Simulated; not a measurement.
# Na2Te: element swaps in one structure, part 2 of 4

What happens to the structure of Na2Te under Na → Li, Te → O; Na → Rb? Each swap replaces an element on all its sites; cell and atoms are relaxed again.

DFT r2SCAN, scalar-relativistic, plane waves, PAW.

## 5. Rough relaxation on the coarse mesh (Li2O)

The COD entry's cell or inner coordinates are ideal or old and differ from later refinements, so a difference from it is no clean test against experiment.

Input file input.yaml:

```yaml
crystal:
  lattice:
    - [0.0, 2.8244136246, 2.8244136246]
    - [2.8244136246, 0.0, 2.8244136246]
    - [2.8244136246, 2.8244136246, 0.0]
  atoms:
    - { symbol: Li, position: [0.25, 0.25, 0.25] }
    - { symbol: Li, position: [0.75, 0.75, 0.75] }
    - { symbol: O, position: [0.0, 0.0, 0.0] }
basis:
  ecutwfc: 500
kpoints:
  mp_grid: { grid: [6, 6, 6] }
hamiltonian:
  xc: r2scan
scf:
  occupations: { method: gaussian, width: 0.1 }
output:
  forces: true
  stress: true
  eigenvalues: true
relax:
  adjacent_minimum: "off"
  f_tol: 0.05
  max_steps: 60
  cell: { stress_tol: 0.5 }
```

Started as:

```sh
dft run input.yaml --threads 1 --pin off --max-ram 2560MiB --backend cpu --events-out ev --progress --plain --runs-dir out
```

The log of the run:

```text
Warning: RAYON_NUM_THREADS=1 ignored (pool sized by the plan → 1); use --threads N
Engine: dft, aarch64-unknown-linux-gnu
Pseudopotentials: kind: paw
Pseudopotential: Li, paw, valence charge 3, recommended cutoff 500 eV (meta_gga), Li.paw
Pseudopotential: O, paw, valence charge 6, recommended cutoff 500 eV (meta_gga), O.paw
Functional definition: r2SCAN
  parameter k0 = 0.174
  parameter k1 = 0.065
  parameter a1 = 4.9479
  exchange = r2scan_x(k0 = k0, k1 = k1, a1 = a1)
  correlation = r2scan_c
Crystal: 3 atoms, lattice volume = 45.062 Å³
Basis set: ecut = 500 eV, 1139 PW (Γ), exchange–correlation on 120×120×120 points (64 copies of the dense FFT grid, shifted against one another)
Bands: 10, of which v1, the nominal top of the filled ones, is band 6 counted from 1 (5 counted from 0)
Symmetry: 48 space group operations
Space group: Fm-3m (ITA 225), of the structure as read, at distance tolerance 3.6e-5 Å
k-points: 16 of 216
Non-local potential: Li, projectors of the file, l = 0: 3, l = 1: 2, l = 2: 1
Non-local potential: O, projectors of the file, l = 0: 2, l = 1: 2, l = 2: 1
PAW form: soft (Blöchl's): semilocal exchange-correlation on the pseudo side does not see the compensation charge
PAW frozen core: O, regenerated for the run's functional (the file was generated under x = pbe(κ = 0.804, μ = 0.2195149727645171), c = pbe(β = 0.06672455060314922))
PAW one-centre angular grid: Li, 302 points (default); XC on 327 of its mesh's 2665 points in the sphere
PAW one-centre angular grid: O, 302 points (default); XC on 160 Gauss nodes
Initial density: superposition of atomic densities (neutral atoms: chi_scale 0, normalization atom), corrected by the library's trained network
Initial wavefunctions: pseudopotential atomic-orbital guess
Functional: x = r2scan, c = r2scan; τ floored in thin density (d = 2e-4 eV/Å³)
SCF iter   1: F=—  HF=-980.377072 eV  |F-HF|=—  |Δ(HF+E_count)|=         —  Δρ=9.55e-3  dr2=6.52e-2  dr2_τ=2.83e-2  ethr=1.77e-3  ⟨swp⟩=4.7  Hψ=888  notcnv=0
preconditioner: auto → none  [insulator: Δε(μ)=2.697 eV  Ē_g=12.680 eV  σ=0.100 eV  W_gap=1.00  n_scr=8 (ndim 8)  ℏωp=15.6 eV  f_vac=0.007  D(μ)=0.00/eV (n_scr^D=0)  ε∞_Penn≈2.5]
SCF iter   2: F=—  HF=-980.431002 eV  |F-HF|=—  |Δ(HF+E_count)|=   5.39e-2  Δρ=1.23e-2  dr2=4.79e-2  dr2_τ=8.26e-3  ethr=5.44e-4  ⟨swp⟩=2.0  Hψ=416  notcnv=0
SCF iter   3: F=—  HF=-980.421657 eV  |F-HF|=—  |Δ(HF+E_count)|=   9.34e-3  Δρ=2.27e-3  dr2=2.28e-3  dr2_τ=1.06e-4  ethr=3.99e-4  ⟨swp⟩=2.4  Hψ=256  notcnv=0
SCF iter   4: F=—  HF=-980.421436 eV  |F-HF|=—  |Δ(HF+E_count)|=   2.21e-4  Δρ=4.45e-4  dr2=1.18e-4  dr2_τ=6.84e-6  ethr=1.90e-5  ⟨swp⟩=2.3  Hψ=220  notcnv=0
SCF iter   5: F=—  HF=-980.421438 eV  |F-HF|=—  |Δ(HF+E_count)|=   1.34e-6  Δρ=1.65e-4  dr2=1.64e-5  dr2_τ=4.53e-7  ethr=9.81e-7  ⟨swp⟩=1.4  Hψ=177  notcnv=0
SCF iter   6: F=—  HF=-980.421435 eV  |F-HF|=—  |Δ(HF+E_count)|=   3.22e-6  Δρ=2.66e-5  dr2=2.99e-7  dr2_τ=3.98e-8  ethr=1.37e-7  ⟨swp⟩=2.3  Hψ=211  notcnv=0
SCF iter   7: F=-980.421434 eV  HF=-980.421435 eV  |F-HF|=1.09e-8  |Δ(HF+E_count)|=  7.71e-10  Δρ=5.28e-6  dr2=1.79e-8  dr2_τ=4.20e-10  ethr=8.33e-10  ⟨swp⟩=4.7  Hψ=692  notcnv=0
SCF 1 converged in 7 iterations: F = -980.421434 eV  dr2 = 1.79e-8
relax step   1: F+E_penalty+E_count = -980.42143449 eV  Δ(F+E_penalty+E_count) = +0.000e0 eV  max|allowed force component| = 1.542e-17 eV/Å  Δτ_max = 0.0000 Å  P = -16.247 GPa  Ω = 45.062 Å³  (7 SCF iters, dr2 threshold 1.00e-7 eV, accepted)
Crystal: 3 atoms, lattice volume = 38.788 Å³
Basis set: ecut = 500 eV, 941 PW (Γ), exchange–correlation on 120×120×120 points (64 copies of the dense FFT grid, shifted against one another)
Initial density: handed on by an earlier stage of this run
Initial wavefunctions: those handed on with the density
iter 1 solved again at ethr=4.53e-5 eV; its pass at ethr=3.10e-3 eV (dr2=5.44e-3 eV) is discarded
SCF iter   1: F=—  HF=-981.140997 eV  |F-HF|=—  |Δ(HF+E_count)|=         —  Δρ=3.86e-3  dr2=5.46e-3  dr2_τ=7.78e-2  ethr=4.53e-5  ⟨swp⟩=1.0  Hψ=1222  notcnv=0
preconditioner: auto → none  [insulator: Δε(μ)=3.028 eV  Ē_g=13.430 eV  σ=0.100 eV  W_gap=1.00  n_scr=8 (ndim 8)  ℏωp=16.9 eV  f_vac=0.000  D(μ)=0.00/eV (n_scr^D=0)  ε∞_Penn≈2.6]
SCF iter   2: F=—  HF=-981.067040 eV  |F-HF|=—  |Δ(HF+E_count)|=   7.40e-2  Δρ=2.05e-3  dr2=2.02e-3  dr2_τ=1.72e-4  ethr=4.53e-5  ⟨swp⟩=2.0  Hψ=320  notcnv=0
SCF iter   3: F=—  HF=-981.068715 eV  |F-HF|=—  |Δ(HF+E_count)|=   1.68e-3  Δρ=2.70e-3  dr2=3.07e-3  dr2_τ=2.70e-4  ethr=1.68e-5  ⟨swp⟩=2.0  Hψ=275  notcnv=0
SCF iter   4: F=—  HF=-981.068032 eV  |F-HF|=—  |Δ(HF+E_count)|=   6.84e-4  Δρ=3.49e-4  dr2=2.13e-5  dr2_τ=5.17e-6  ethr=1.68e-5  ⟨swp⟩=2.1  Hψ=207  notcnv=0
SCF iter   5: F=—  HF=-981.068038 eV  |F-HF|=—  |Δ(HF+E_count)|=   6.19e-6  Δρ=9.38e-5  dr2=1.26e-6  dr2_τ=2.19e-7  ethr=1.77e-7  ⟨swp⟩=2.1  Hψ=214  notcnv=0
SCF iter   6: F=-981.068038 eV  HF=-981.068038 eV  |F-HF|=9.32e-9  |Δ(HF+E_count)|=   9.85e-8  Δρ=1.01e-5  dr2=3.90e-8  dr2_τ=4.87e-9  ethr=2.50e-9  ⟨swp⟩=4.9  Hψ=707  notcnv=0
SCF 2 converged in 6 iterations: F = -981.068038 eV  dr2 = 3.90e-8
relax step   2: F+E_penalty+E_count = -981.06803811 eV  Δ(F+E_penalty+E_count) = -6.466e-1 eV  max|allowed force component| = 4.549e-17 eV/Å  Δτ_max = 0.0000 Å  P = -16.535 GPa  Ω = 38.788 Å³  energy of the carried Pulay correction = +1.054e-3 eV  (6 SCF iters, dr2 threshold 3.00e-7 eV, accepted)
Crystal: 3 atoms, lattice volume = 33.125 Å³
Basis set: ecut = 500 eV, 869 PW (Γ), exchange–correlation on 120×120×120 points (64 copies of the dense FFT grid, shifted against one another)
iter 1 solved again at ethr=5.69e-5 eV; its pass at ethr=3.10e-3 eV (dr2=6.83e-3 eV) is discarded
SCF iter   1: F=—  HF=-981.700002 eV  |F-HF|=—  |Δ(HF+E_count)|=         —  Δρ=4.67e-3  dr2=6.86e-3  dr2_τ=9.36e-2  ethr=5.69e-5  ⟨swp⟩=1.0  Hψ=1226  notcnv=0
preconditioner: auto → none  [insulator: Δε(μ)=3.860 eV  Ē_g=14.617 eV  σ=0.100 eV  W_gap=1.00  n_scr=8 (ndim 8)  ℏωp=18.2 eV  f_vac=0.000  D(μ)=0.00/eV (n_scr^D=0)  ε∞_Penn≈2.6]
SCF iter   2: F=—  HF=-981.634469 eV  |F-HF|=—  |Δ(HF+E_count)|=   6.55e-2  Δρ=2.75e-3  dr2=2.01e-3  dr2_τ=2.69e-4  ethr=5.69e-5  ⟨swp⟩=2.0  Hψ=320  notcnv=0
SCF iter   3: F=—  HF=-981.635668 eV  |F-HF|=—  |Δ(HF+E_count)|=   1.20e-3  Δρ=1.60e-3  dr2=9.08e-4  dr2_τ=1.03e-4  ethr=1.67e-5  ⟨swp⟩=2.1  Hψ=225  notcnv=0
SCF iter   4: F=—  HF=-981.635632 eV  |F-HF|=—  |Δ(HF+E_count)|=   3.67e-5  Δρ=4.65e-4  dr2=8.79e-5  dr2_τ=7.70e-6  ethr=7.56e-6  ⟨swp⟩=2.1  Hψ=211  notcnv=0
SCF iter   5: F=—  HF=-981.635618 eV  |F-HF|=—  |Δ(HF+E_count)|=   1.39e-5  Δρ=9.18e-5  dr2=2.74e-6  dr2_τ=1.15e-7  ethr=7.33e-7  ⟨swp⟩=2.0  Hψ=202  notcnv=0
SCF iter   6: F=-981.635617 eV  HF=-981.635617 eV  |F-HF|=2.41e-9  |Δ(HF+E_count)|=   6.03e-7  Δρ=9.22e-6  dr2=8.85e-9  dr2_τ=2.87e-9  ethr=2.50e-9  ⟨swp⟩=2.6  Hψ=555  notcnv=0
SCF 3 converged in 6 iterations: F = -981.635617 eV  dr2 = 8.85e-9
relax step   3: F+E_penalty+E_count = -981.63561728 eV  Δ(F+E_penalty+E_count) = -5.676e-1 eV  max|allowed force component| = 4.626e-17 eV/Å  Δτ_max = 0.0000 Å  P = -15.091 GPa  Ω = 33.125 Å³  energy of the carried Pulay correction = +2.152e-3 eV  (6 SCF iters, dr2 threshold 3.00e-7 eV, accepted)
Crystal: 3 atoms, lattice volume = 27.919 Å³
Basis set: ecut = 500 eV, 725 PW (Γ), exchange–correlation on 120×120×120 points (64 copies of the dense FFT grid, shifted against one another)
iter 1 solved again at ethr=1.16e-4 eV; its pass at ethr=3.10e-3 eV (dr2=1.40e-2 eV) is discarded
SCF iter   1: F=—  HF=-982.110714 eV  |F-HF|=—  |Δ(HF+E_count)|=         —  Δρ=7.24e-3  dr2=1.40e-2  dr2_τ=1.21e-1  ethr=1.16e-4  ⟨swp⟩=1.0  Hψ=1244  notcnv=0
preconditioner: auto → none  [insulator: Δε(μ)=4.938 eV  Ē_g=16.043 eV  σ=0.100 eV  W_gap=1.00  n_scr=8 (ndim 8)  ℏωp=19.9 eV  f_vac=0.000  D(μ)=0.00/eV (n_scr^D=0)  ε∞_Penn≈2.5]
SCF iter   2: F=—  HF=-982.058082 eV  |F-HF|=—  |Δ(HF+E_count)|=   5.26e-2  Δρ=4.39e-3  dr2=3.34e-3  dr2_τ=7.50e-4  ethr=1.16e-4  ⟨swp⟩=2.0  Hψ=320  notcnv=0
SCF iter   3: F=—  HF=-982.058844 eV  |F-HF|=—  |Δ(HF+E_count)|=   7.62e-4  Δρ=1.66e-3  dr2=9.38e-4  dr2_τ=1.06e-4  ethr=2.79e-5  ⟨swp⟩=2.2  Hψ=213  notcnv=0
SCF iter   4: F=—  HF=-982.059167 eV  |F-HF|=—  |Δ(HF+E_count)|=   3.22e-4  Δρ=3.69e-4  dr2=2.63e-5  dr2_τ=7.21e-6  ethr=7.82e-6  ⟨swp⟩=2.1  Hψ=218  notcnv=0
SCF iter   5: F=—  HF=-982.059185 eV  |F-HF|=—  |Δ(HF+E_count)|=   1.80e-5  Δρ=1.23e-4  dr2=3.27e-6  dr2_τ=3.34e-7  ethr=2.19e-7  ⟨swp⟩=1.9  Hψ=205  notcnv=0
SCF iter   6: F=-982.059185 eV  HF=-982.059185 eV  |F-HF|=1.50e-8  |Δ(HF+E_count)|=   5.63e-7  Δρ=1.03e-5  dr2=1.06e-8  dr2_τ=5.75e-9  ethr=2.50e-9  ⟨swp⟩=2.9  Hψ=557  notcnv=0
SCF 4 converged in 6 iterations: F = -982.059185 eV  dr2 = 1.06e-8
relax step   4: F+E_penalty+E_count = -982.05918531 eV  Δ(F+E_penalty+E_count) = -4.236e-1 eV  max|allowed force component| = 7.710e-17 eV/Å  Δτ_max = 0.0000 Å  P = -9.973 GPa  Ω = 27.919 Å³  energy of the carried Pulay correction = +3.311e-3 eV  (6 SCF iters, dr2 threshold 3.00e-7 eV, accepted)
Crystal: 3 atoms, lattice volume = 23.347 Å³
Basis set: ecut = 500 eV, 609 PW (Γ), exchange–correlation on 120×120×120 points (64 copies of the dense FFT grid, shifted against one another)
iter 1 solved again at ethr=2.52e-4 eV; its pass at ethr=3.10e-3 eV (dr2=3.02e-2 eV) is discarded
SCF iter   1: F=—  HF=-982.221448 eV  |F-HF|=—  |Δ(HF+E_count)|=         —  Δρ=1.19e-2  dr2=3.04e-2  dr2_τ=1.49e-1  ethr=2.52e-4  ⟨swp⟩=1.0  Hψ=1253  notcnv=0
preconditioner: auto → none  [insulator: Δε(μ)=5.843 eV  Ē_g=17.711 eV  σ=0.100 eV  W_gap=1.00  n_scr=8 (ndim 8)  ℏωp=21.7 eV  f_vac=0.000  D(μ)=0.00/eV (n_scr^D=0)  ε∞_Penn≈2.5]
SCF iter   2: F=—  HF=-982.197116 eV  |F-HF|=—  |Δ(HF+E_count)|=   2.43e-2  Δρ=6.36e-3  dr2=5.16e-3  dr2_τ=1.64e-3  ethr=2.52e-4  ⟨swp⟩=2.0  Hψ=320  notcnv=0
SCF iter   3: F=—  HF=-982.197356 eV  |F-HF|=—  |Δ(HF+E_count)|=   2.40e-4  Δρ=2.03e-3  dr2=9.56e-4  dr2_τ=9.87e-5  ethr=4.30e-5  ⟨swp⟩=2.2  Hψ=210  notcnv=0
SCF iter   4: F=—  HF=-982.197877 eV  |F-HF|=—  |Δ(HF+E_count)|=   5.21e-4  Δρ=5.43e-4  dr2=4.89e-5  dr2_τ=9.72e-6  ethr=7.96e-6  ⟨swp⟩=2.1  Hψ=225  notcnv=0
SCF iter   5: F=—  HF=-982.197890 eV  |F-HF|=—  |Δ(HF+E_count)|=   1.30e-5  Δρ=1.78e-4  dr2=6.96e-6  dr2_τ=4.56e-7  ethr=4.08e-7  ⟨swp⟩=1.8  Hψ=201  notcnv=0
SCF iter   6: F=-982.197889 eV  HF=-982.197889 eV  |F-HF|=1.29e-8  |Δ(HF+E_count)|=   6.77e-7  Δρ=1.67e-5  dr2=7.31e-8  dr2_τ=1.53e-8  ethr=2.50e-9  ⟨swp⟩=3.4  Hψ=733  notcnv=0
SCF 5 converged in 6 iterations: F = -982.197889 eV  dr2 = 7.31e-8
relax step   5: F+E_penalty+E_count = -982.19788941 eV  Δ(F+E_penalty+E_count) = -1.387e-1 eV  max|allowed force component| = 8.712e-17 eV/Å  Δτ_max = 0.0000 Å  P = +2.180 GPa  Ω = 23.347 Å³  energy of the carried Pulay correction = +4.471e-3 eV  (6 SCF iters, dr2 threshold 3.00e-7 eV, accepted)
Crystal: 3 atoms, lattice volume = 23.909 Å³
iter 1 solved again at ethr=7.65e-6 eV; its pass at ethr=3.10e-3 eV (dr2=9.18e-4 eV) is discarded
SCF iter   1: F=—  HF=-982.199758 eV  |F-HF|=—  |Δ(HF+E_count)|=         —  Δρ=1.92e-3  dr2=8.59e-4  dr2_τ=3.08e-3  ethr=7.65e-6  ⟨swp⟩=1.0  Hψ=1195  notcnv=0
preconditioner: auto → none  [insulator: Δε(μ)=5.725 eV  Ē_g=17.370 eV  σ=0.100 eV  W_gap=1.00  n_scr=8 (ndim 8)  ℏωp=21.5 eV  f_vac=0.002  D(μ)=0.00/eV (n_scr^D=0)  ε∞_Penn≈2.5]
SCF iter   2: F=—  HF=-982.201517 eV  |F-HF|=—  |Δ(HF+E_count)|=   1.76e-3  Δρ=9.99e-4  dr2=1.33e-4  dr2_τ=4.78e-5  ethr=7.16e-6  ⟨swp⟩=2.0  Hψ=277  notcnv=0
SCF iter   3: F=—  HF=-982.201505 eV  |F-HF|=—  |Δ(HF+E_count)|=   1.20e-5  Δρ=2.72e-4  dr2=1.79e-5  dr2_τ=1.87e-6  ethr=1.11e-6  ⟨swp⟩=2.2  Hψ=210  notcnv=0
SCF iter   4: F=—  HF=-982.201514 eV  |F-HF|=—  |Δ(HF+E_count)|=   9.36e-6  Δρ=8.15e-5  dr2=1.04e-6  dr2_τ=1.66e-7  ethr=1.50e-7  ⟨swp⟩=2.4  Hψ=237  notcnv=0
SCF iter   5: F=-982.201514 eV  HF=-982.201514 eV  |F-HF|=1.65e-8  |Δ(HF+E_count)|=   3.65e-7  Δρ=2.01e-5  dr2=7.46e-8  dr2_τ=6.03e-9  ethr=2.50e-9  ⟨swp⟩=4.7  Hψ=687  notcnv=0
SCF 6 converged in 5 iterations: F = -982.201514 eV  dr2 = 7.46e-8
relax step   6: F+E_penalty+E_count = -982.20151429 eV  Δ(F+E_penalty+E_count) = -3.625e-3 eV  max|allowed force component| = 1.195e-16 eV/Å  Δτ_max = 0.0000 Å  P = +0.014 GPa  Ω = 23.909 Å³  energy of the carried Pulay correction = +4.321e-3 eV  (5 SCF iters, dr2 threshold 3.00e-7 eV, accepted)
Basis set: ecut = 500 eV, 609 PW (Γ), exchange–correlation on 96×96×96 points (64 copies of the dense FFT grid, shifted against one another)
Initial wavefunctions: pseudopotential atomic-orbital guess (no wavefunctions were taken with the density)
iter 1 solved again at ethr=5.10e-7 eV; its pass at ethr=3.10e-3 eV (dr2=6.12e-5 eV) is discarded
SCF iter   1: F=—  HF=-982.196772 eV  |F-HF|=—  |Δ(HF+E_count)|=         —  Δρ=1.19e-3  dr2=2.76e-5  dr2_τ=1.94e-4  ethr=5.10e-7  ⟨swp⟩=2.0  Hψ=1244  notcnv=0
preconditioner: auto → none  [insulator: Δε(μ)=5.767 eV  Ē_g=17.410 eV  σ=0.100 eV  W_gap=1.00  n_scr=8 (ndim 8)  ℏωp=21.5 eV  f_vac=0.000  D(μ)=0.00/eV (n_scr^D=0)  ε∞_Penn≈2.5]
SCF iter   2: F=—  HF=-982.196848 eV  |F-HF|=—  |Δ(HF+E_count)|=   7.63e-5  Δρ=5.93e-4  dr2=7.31e-6  dr2_τ=1.19e-5  ethr=2.30e-7  ⟨swp⟩=2.0  Hψ=224  notcnv=0
SCF iter   3: F=—  HF=-982.196873 eV  |F-HF|=—  |Δ(HF+E_count)|=   2.49e-5  Δρ=1.52e-4  dr2=4.31e-6  dr2_τ=5.39e-7  ethr=6.09e-8  ⟨swp⟩=2.0  Hψ=224  notcnv=0
SCF iter   4: F=—  HF=-982.196868 eV  |F-HF|=—  |Δ(HF+E_count)|=   4.57e-6  Δρ=1.67e-5  dr2=2.39e-8  dr2_τ=1.26e-8  ethr=3.59e-8  ⟨swp⟩=2.1  Hψ=211  notcnv=0
SCF iter   5: F=—  HF=-982.196872 eV  |F-HF|=—  |Δ(HF+E_count)|=   3.20e-6  Δρ=5.61e-6  dr2=5.37e-9  dr2_τ=9.75e-10  ethr=2.50e-11  ⟨swp⟩=4.1  Hψ=506  notcnv=0
SCF iter   6: F=-982.196872 eV  HF=-982.196872 eV  |F-HF|=2.41e-10  |Δ(HF+E_count)|=  6.93e-10  Δρ=1.38e-6  dr2=3.29e-10  dr2_τ=1.71e-11  ethr=2.50e-11  ⟨swp⟩=3.0  Hψ=412  notcnv=0
SCF 7 converged in 6 iterations: F = -982.196872 eV  dr2 = 3.29e-10
relax step   7: F+E_penalty+E_count = -982.19687163 eV  Δ(F+E_penalty+E_count) = +4.643e-3 eV  max|allowed force component| = 1.295e-16 eV/Å  Δτ_max = 0.0000 Å  P = -0.011 GPa  Ω = 23.909 Å³  stress off target by 1.08e-2 GPa  SCF on the basis re-selected at this cell (its energy is not comparable with the rows above)  (6 SCF iters)
basis re-selected at this cell: Δ(F+E_penalty+E_count) = +4.643e-3 eV, ΔP = -0.025 GPa vs the last step (what re-selecting the basis moved, of the pressure what is left beyond the Pulay correction that the steps carried, after the strain that the cell walked since its last selection, with what the two solves' SCF thresholds leave and, on support functions, any second-order correction that the steps lacked; it is no measure of the basis error at this ecutwfc). The dense FFT grid was sized anew with the basis: this SCF ran on 24×24×24 points, the steps before it on 30×30×30, so part of this shift can come from that change (see relax.cell in the input reference). This SCF's stress stands 1.08e-2 GPa from its target on what of the cell is left free (relax.cell.stress_tol is 5.00e-1 GPa) and its largest allowed force component is 1.30e-16 eV/Å (relax.f_tol is 5.00e-2 eV/Å): within both
SCF converged after 6 iterations
Free energy (F): -982.196872 eV
Harris-Foulkes:  -982.196872 eV  (|F-HF|=2.41e-10)
Internal energy: -982.196872 eV  (E = F + TS)
E sigma→0 (E₀):  -982.196872 eV
Fermi energy:    5.616655 eV
--- Per-component energies (eV) ---
  E_band       = -182.801504
  E_kinetic    = 224.589180
  E_local      = -562.354209  (includes V_loc(G=0)·N_el)
  E_nonlocal   = -18.738034
  E_hartree    = 186.549131
  E_xc         = -96.849732
  E_vxc        = -139.485487  (∫ρ·V_xc dr)
  E_paw        = -203.780490  (= ΣΔE_a)
  E_vpaw       = -68.954886  (= ΣTr[D̂ρ^β])
  E_aug_tail   = 0.000912  (compensation charges beyond the density's cutoff)
  E_vtau       = 9.042394  (kinetic-family band-sum trace: ∫τ·v_τ [+ j·A + Jᵃ·Aᵃ] dr)
  E_ewald      = -511.581687
  E_core_change = -0.031941  (= ΣΔE_core)
  E_smearing   = -0.000000  (= −TS)
  E_closure    = -0.000000  (closes the sum)
  Σ components = -982.196872   (vs F -982.196872, Δ=0.00e0)
--- Forces (eV/Å), atoms counted from 1 ---
  atom   1  Li     0.00000000     0.00000000     0.00000000
  atom   2  Li     0.00000000    -0.00000000    -0.00000000
  atom   3  O      0.00000000    -0.00000000     0.00000000
  max |Σ_I F_I| component: 9.25e-17 eV/Å
--- Stress (GPa, compression-positive) ---
       -0.010750      -0.000000      -0.000000
       -0.000000      -0.010750      -0.000000
       -0.000000      -0.000000      -0.010750
  P = ⅓ Tr σ = -0.0108 GPa (-0.108 kbar)
--- Band table (eV; the first three rows and the last of 16) ---
  k-point 0: bands = ["-41.3688", "-41.0185", "-13.7188", "2.7333", "2.7333", "2.7333", "8.9353", "15.9713", "15.9713", "15.9713"]
  k-point 1: bands = ["-41.3413", "-41.0383", "-13.6674", "1.8885", "2.6097", "2.6097", "9.6530", "15.9697", "16.3137", "16.3137"]
  k-point 2: bands = ["-41.2694", "-41.0950", "-13.5567", "0.5060", "2.3820", "2.3820", "11.2863", "15.2422", "16.2718", "16.2718"]
  k-point 15: bands = ["-41.2010", "-41.1442", "-13.4420", "0.9885", "1.1467", "1.2591", "10.0003", "15.3311", "18.0308", "18.6778"]
--- Relaxed structure (6 steps of the walk, 6 accepted, 1 SCFs on fresh bases) ---
  F+E_penalty+E_count = -982.19687163 eV   max|allowed force component| = 1.295e-16 eV/Å   (the final SCF, on the basis selected at the relaxed cell)
  cell:  # Å, volume = 23.9088 Å³
    - [2.0763641158550454e-33, 2.2865261030454054, 2.2865261030454054]
    - [2.2865261030454054, -2.2419637069241515e-33, 2.2865261030454054]
    - [2.2865261030454054, 2.2865261030454054, 1.4012273090462863e-34]
  atoms:
    - { symbol: Li, position: [0.25, 0.25, 0.25] }
    - { symbol: Li, position: [0.7500000000000001, 0.7500000000000001, 0.7500000000000001] }
    - { symbol: O, position: [-2.2734290320350748e-33, 2.3295426209324205e-33, 7.427355627467229e-34] }
```

Wall time 9.4 s (1 thread of Arm Neoverse V2, shared host); peak memory 0.39 GiB.

Step by step:

| step | energy from step 1 (eV/cell) | largest force component (eV/Å) | pressure (GPa) | volume (Å³) |
| --- | --- | --- | --- | --- |
| 1 | 0.0000 | 0.0000 | -16.25 | 45.06 |
| 2 | -0.6466 | 0.0000 | -16.54 | 38.79 |
| 3 | -1.2142 | 0.0000 | -15.09 | 33.13 |
| 4 | -1.6378 | 0.0000 | -9.97 | 27.92 |
| 5 | -1.7765 | 0.0000 | 2.18 | 23.35 |
| 6 | -1.7801 | 0.0000 | 0.01 | 23.91 |
| 7 | -1.7754 | 0.0000 | -0.01 | 23.91 |

Step 1 is the start. Step 7 repeats the geometry before it on a plane-wave basis chosen anew for that cell, so its energy need not be comparable with the rows above.

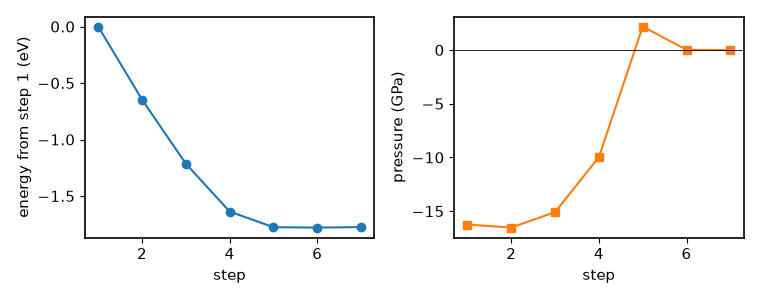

Energy and pressure along the relaxation.

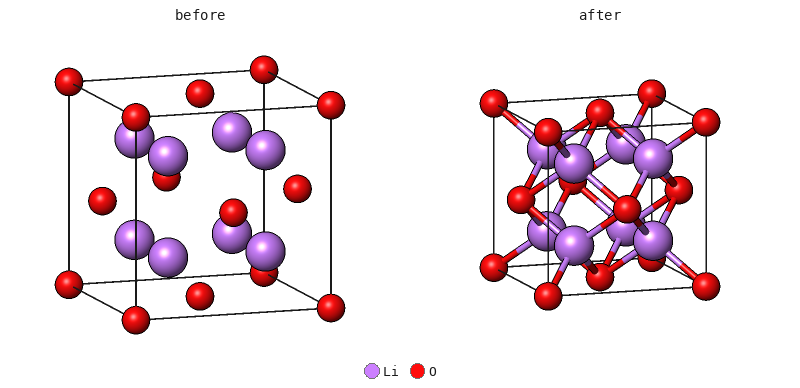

The structure before (left) and after (right) the relaxation, drawn at the same scale.

Lengths and angles in the start's conventional setting:

|  | before | after | change |
| --- | --- | --- | --- |
| a (Å) | 5.649 | 4.573 | -19.0 % |
| b (Å) | 5.649 | 4.573 | -19.0 % |
| c (Å) | 5.649 | 4.573 | -19.0 % |
| volume (Å³/atom) | 15.02 | 7.97 | -46.9 % |
| shortest distance (Å) | 2.446 | 1.980 | -19.0 % |
| space group (0.01 Å) | Fm-3m | Fm-3m | same |

The run keeps the 48 symmetry operations of the start, so it could not have lowered the symmetry.

[end of part 2 of 4]
